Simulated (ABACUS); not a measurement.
# Energy of TiRu along an even scaling of the cell

System: TiRu (2 atoms in the cell).
Method: Kohn-Sham DFT of a periodic cell, PBE, PseudoDojo NC SR 0.4.1 PBE standard, no spin polarisation (ABACUS 3.10.1).

The 7 runs differ only in the geometry, by an even scaling of the cell at fixed fractional positions. The structure derives from an entry of the Crystallography Open Database.

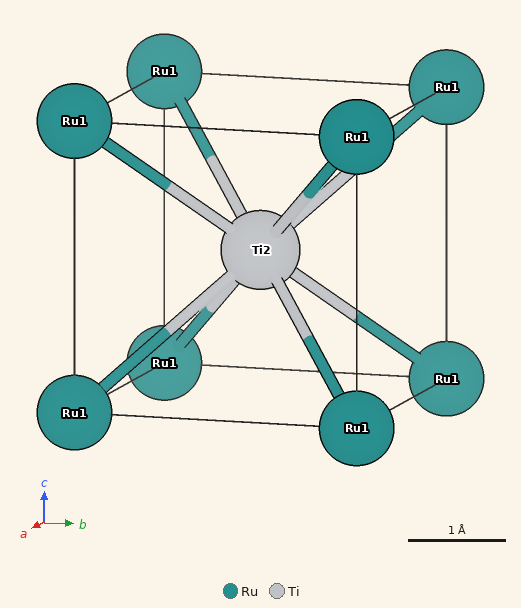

Figure 1. The structure of run 4 (ball-and-stick view of the cell of the calculation, seen slightly off an axis; atoms are numbered from 1 in the order of the input).

**The input of run 4**
```
INPUT_PARAMETERS
suffix              TiRu
calculation         scf
basis_type          pw
pseudo_dir          ./
symmetry            1
dft_functional      pbe
ecutwfc             84
pseudo_rcut         10
nspin               1
nbands              18
ks_solver           dav
smearing_method     fd
smearing_sigma      0.00367493
scf_thr             1e-08
scf_nmax            100
mixing_type         broyden
mixing_beta         0.7
cal_force           1
cal_stress          1
kpar                4
```

**File STRU of run 4**
```
ATOMIC_SPECIES
Ru 101.0700 Ru.upf
Ti 47.8670 Ti.upf

LATTICE_CONSTANT
1.8897261246

LATTICE_VECTORS
3.0670000000 0.0000000000 0.0000000000
0.0000000000 3.0670000000 0.0000000000
0.0000000000 0.0000000000 3.0670000000

ATOMIC_POSITIONS
Direct

Ru
0.0
1
0.0000000000 0.0000000000 0.0000000000 1 1 1

Ti
0.0
1
0.5000000000 0.5000000000 0.5000000000 1 1 1
```

**File KPT of run 4**
```
K_POINTS
0
Gamma
9 9 9 0 0 0
```

Command:
```bash
OMP_NUM_THREADS=1 mpirun -np 4 abacus > log
```

Run 2 differs from it as follows:
```diff
-3.0670000000 0.0000000000 0.0000000000
-0.0000000000 3.0670000000 0.0000000000
-0.0000000000 0.0000000000 3.0670000000
+3.0255489728 0.0000000000 0.0000000000
+0.0000000000 3.0255489728 0.0000000000
+0.0000000000 0.0000000000 3.0255489728
```

**Results, with one run withheld**

| run | volume per atom (Å³) | free energy per atom, from the lowest run given (meV) | pressure (GPa) |
| --- | --- | --- | --- |
| 1 | 13.559 | 62.56 | 19.67 |
| 2 | 13.848 | ? | ? |
| 3 | 14.136 | 12.78 | 8.29 |
| 4 | 14.425 | 2.23 | 3.42 |
| 5 | 14.713 | 0.00 | −0.95 |
| 6 | 15.002 | 5.24 | −4.89 |
| 7 | 15.290 | 17.19 | −8.41 |

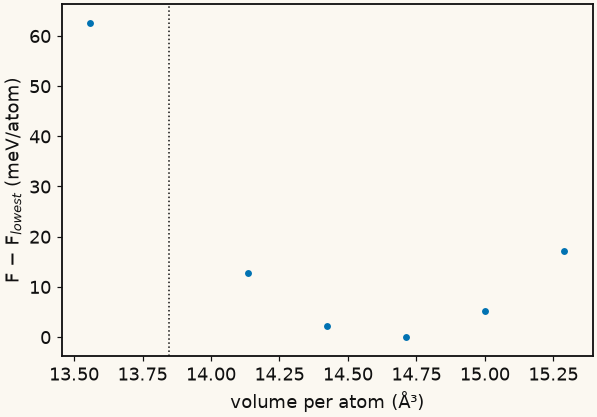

Figure 2. Free energy per atom of the runs given; the dotted line marks run 2.

Fit the runs given and predict run 2.

A cubic polynomial in V^(−2/3) (the Birch–Murnaghan form), fitted to the 6 runs given, misses them by under 0.01 meV per atom. With x = V^(−2/3) − 0.16816 Å⁻², it reads F = 0.86397 + 1821 x + 7.968e+05 x² + 7.6243e+05 x³ (meV per atom). At run 2 it gives 32.50 meV per atom, and the run itself gives 32.55. The slope of the fit gives a pressure −dF/dV of 13.71 GPa there, and the run prints 13.68 GPa. The fit has its minimum at 14.651 Å³ per atom, where V d²F/dV² gives 215 GPa: the bulk modulus at this level, since symmetry fixes the shape and the positions.

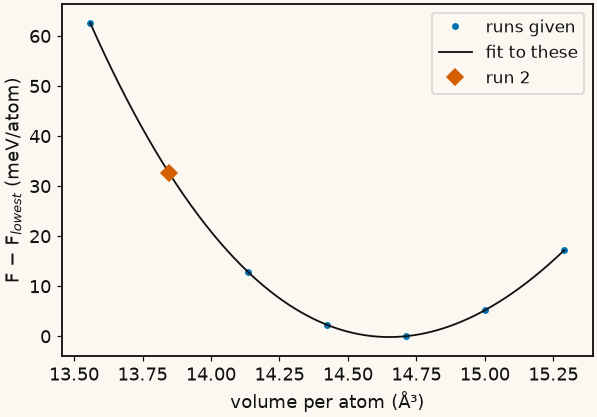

Figure 3. The fit and the withheld run.

**Some lines of the output (run 2)**
```
[...]
 E_Fermi        1.5494512059         21.0813651731
 E_Fermi        1.4848408442         20.2022961039
 E_Fermi        1.4898704184         20.2707269720
 E_Fermi        1.4994942520         20.4016659452
 E_Fermi        1.4923852146         20.3049425297
 E_Fermi        1.4924143792         20.3053393337
 E_Fermi        1.4927841028         20.3103696814
 E_Fermi        1.4928031044         20.3106282115
 E_KS(sigma->0) -320.9787234283      -4367.1395753913
 E_Fermi        1.4928012539         20.3106030352
 final etot is -4367.1412048 eV
 EFERMI = 20.310603035 eV
 TOTAL-PRESSURE: 136.791216 KBAR
 !FINAL_ETOT_IS -4367.1412047516705570 eV
```

Time and hardware: 7 timed runs behind this (PBE equation of state; inputs of 2 atoms) took 6.1 to 8.2 s of wall time each (median 6.7 s), on 4 MPI ranks of Intel Xeon Platinum 8488C (Sapphire Rapids). The hosts were shared with other jobs.
